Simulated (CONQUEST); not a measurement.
**Energy of PbF$_{2}$ along an even scaling of the cell**

System: PbF$_{2}$ (Fm-3m, 6 atoms in the cell).
Method: Kohn-Sham DFT of a periodic cell, PBEsol, PseudoDojo NC PBEsol, no spin polarisation (CONQUEST 1.3).

The 7 runs differ only in the geometry, by an even scaling of the cell at fixed fractional positions. The structure derives from an entry of the Crystallography Open Database.

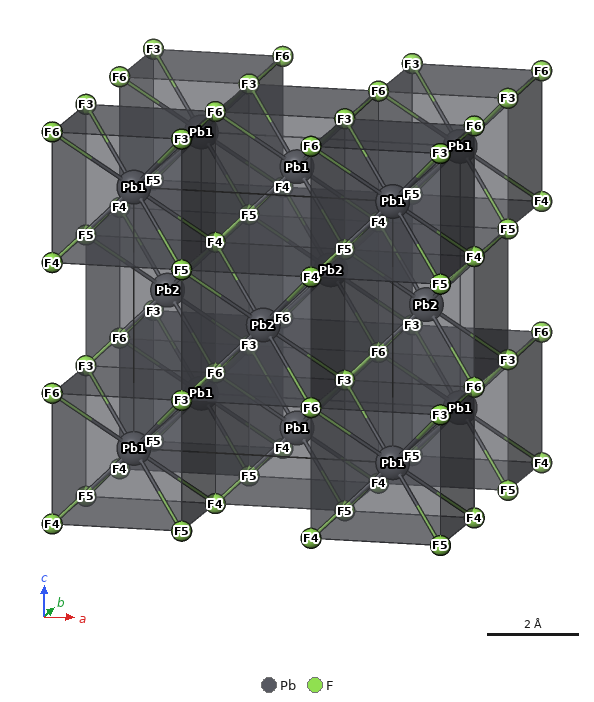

Figure 1. The structure of run 4 (polyhedral view of the cell 2 times as large as that of the calculation, set on its symmetry axes, seen slightly off an axis; polyhedra are completed across the faces of the cell; atoms are numbered from 1 in the order of the input). An atom can appear more than once, as a periodic image.

### Input of run 4
```
IO.Title PbF2
IO.Coordinates coords.dat
IO.FractionalAtomicCoords T
IO.Iprint 2
IO.Iprint_init 1
General.NumberOfSpecies 2
General.PseudopotentialType hamann
AtomMove.TypeOfRun static
AtomMove.FullStress T
Grid.PointsAlongX 48
Grid.PointsAlongY 48
Grid.PointsAlongZ 64
DM.SolutionMethod diagon
Diag.MPMesh T
Diag.GammaCentred T
Diag.MPMeshX 6
Diag.MPMeshY 6
Diag.MPMeshZ 5
Diag.kT 0.00183747
minE.SCTolerance 1e-6
SC.MaxIters 100
IO.AtomChargeOutput T
%block ChemicalSpeciesLabel
1 207.200 Pb
2 19.000 F
%endblock
```

Command:
```bash
OMP_NUM_THREADS=1 Conquest
```

Lattice vectors (Å) and fractional positions of run 4:
```
   4.191248    0.000000    0.000000
   0.000000    4.191248    0.000000
   0.000000    0.000000    5.927320
Pb  0.000000  0.000000  0.000000
Pb  0.500000  0.500000  0.500000
F   0.000000  0.500000  0.250000
F   0.500000  0.000000  0.750000
F   0.000000  0.500000  0.750000
F   0.500000  0.000000  0.250000
```

Run 3 has the same physical settings and fractional positions; its lattice vectors (Å) are:
```
   4.163118    0.000000    0.000000
   0.000000    4.163118    0.000000
   0.000000    0.000000    5.887538
```

### Results, with one run withheld

| run | volume per atom (Å³) | free energy per atom, from the lowest run given (meV) | pressure (GPa) | gap on the mesh (eV) |
| --- | --- | --- | --- | --- |
| 1 | 16.313 | 8.93 | 4.31 | 4.28 |
| 2 | 16.660 | 1.78 | 2.24 | 4.29 |
| 3 | 17.007 | ? | ? | ? |
| 4 | 17.354 | 0.00 | −1.18 | 4.29 |
| 5 | 17.701 | 4.17 | −2.65 | 4.29 |
| 6 | 18.048 | 11.47 | −4.04 | 4.28 |
| 7 | 18.395 | 21.52 | −5.21 | 4.28 |

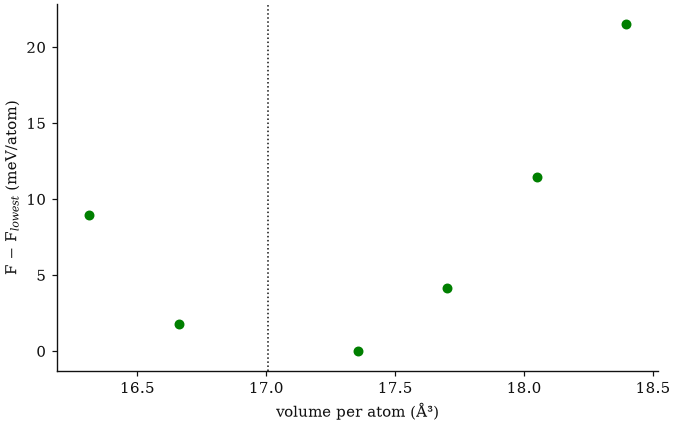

Figure 2. Free energy per atom of the runs given; the dotted line marks run 3.

What should run 3 give?

A cubic polynomial in V^(−2/3) (the Birch–Murnaghan form), fitted to the 6 runs given, misses them by at most 0.09 meV per atom. With x = V^(−2/3) − 0.14901 Å⁻², it reads F = 0.16747 − 1498.7 x + 4.3614e+05 x² + 8.3162e+05 x³ (meV per atom). At run 3 it gives −1.01 meV per atom, and the run itself gives −0.93. The slope of the fit gives a pressure −dF/dV of 0.41 GPa there, and the run prints 0.36 GPa. The two needn't agree exactly: the fit is approximate, and the printed stress is taken on a finite basis. The fit has its minimum at 17.090 Å³ per atom, where V d²F/dV² gives 83.4 GPa: the bulk modulus at this level, since symmetry fixes the shape and the positions.

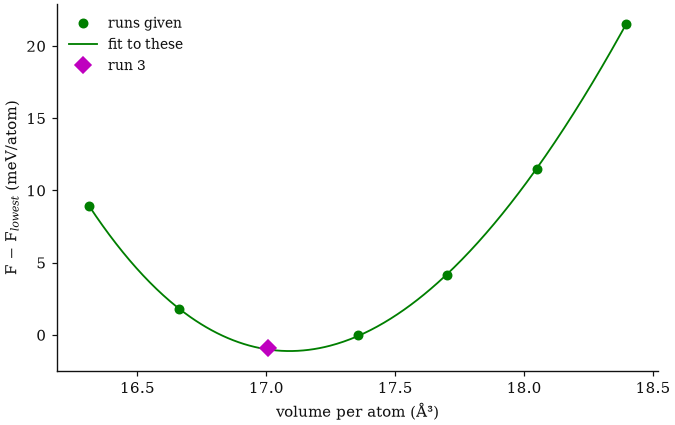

Figure 3. The fit and the withheld run.

### Some lines of the output (run 3)
```
[...]
      Using Fermi-Dirac smearing
          DFT Total Energy                 :      -238.748853008326648 Ha
          DFT Total Energy                 :      -238.871527538828616 Ha
          DFT Total Energy                 :      -238.904206061886470 Ha
          DFT Total Energy                 :      -238.904483457572525 Ha
          DFT Total Energy                 :      -238.904618690652939 Ha
          DFT Total Energy                 :      -238.904626316996740 Ha
          DFT Total Energy                 :      -238.904630190052302 Ha
          DFT Total Energy                 :      -238.904630201819458 Ha
      |* DFT total energy        =      -238.904630201819458 Ha
    force: Average pressure:      0.36038022 GPa
```

Notes: Spin–orbit coupling is left out, which matters for Pb. With a small basis of atomic orbitals these values can differ much from converged plane-wave results.

Timing: 7 timed runs behind this (PBEsol equation of state) needed 55 to 62 s of wall time each (median 59 s), on one thread of Intel Xeon 6975P-C (Granite Rapids). The hosts were shared with other jobs, which can slow a run.
